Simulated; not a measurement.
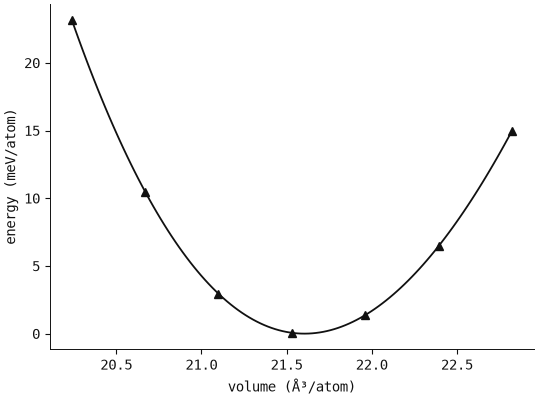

The figure shows the energy against volume for As, space group R-3m (No. 166).

The given structure:
```cif
data_structure
_symmetry_space_group_name_H-M 'P 1'
_symmetry_Int_Tables_number 1
_cell_length_a 4.1310
_cell_length_b 4.1310
_cell_length_c 4.1310
_cell_angle_alpha 54.167
_cell_angle_beta 54.167
_cell_angle_gamma 54.167
_cell_volume 43.06
loop_
_atom_site_label
_atom_site_type_symbol
_atom_site_fract_x
_atom_site_fract_y
_atom_site_fract_z
_atom_site_occupancy
As1 As 0.22600 0.22600 0.22600 1
As2 As 0.77400 0.77400 0.77400 1
```

Computed with an electronic-structure code: plane-wave DFT, no spin polarisation; energies at scaled volumes of the given cell, shape and fractions fixed, counted from the fit's minimum, third-order Birch-Murnaghan fit. Level: PBEsol.

- k mesh: 9×9×9
- occupations: Fermi–Dirac
- smearing width: 0.05 eV
- potentials: built-in PAW
- wave cutoff: 420 eV
- density cutoff: 1680 eV

From this curve and the settings, what does the calculation give for the pressure at the same points?

The pressure falls from 5.75 GPa at volume 20.24 Å³/atom to −3.75 GPa at 22.82 Å³/atom, and changes sign near 21.61 Å³/atom.

```
volume (Å³/atom)  pressure (GPa)
           20.24            5.75
           20.67            3.73
           21.10            1.91
           21.53            0.27
           21.96           -1.21
           22.39           -2.55
           22.82           -3.75
```

Note: the atomic fractions, and in a volume scan the shape, are frozen while scaling, which makes layered, chain and framework solids too stiff.

A run of the PBEsol equation of state behind this (2 atoms in its input) took 16 s on 2 threads of AMD EPYC 7R43 (Zen 3). The host was shared with other jobs. The program was a development build.
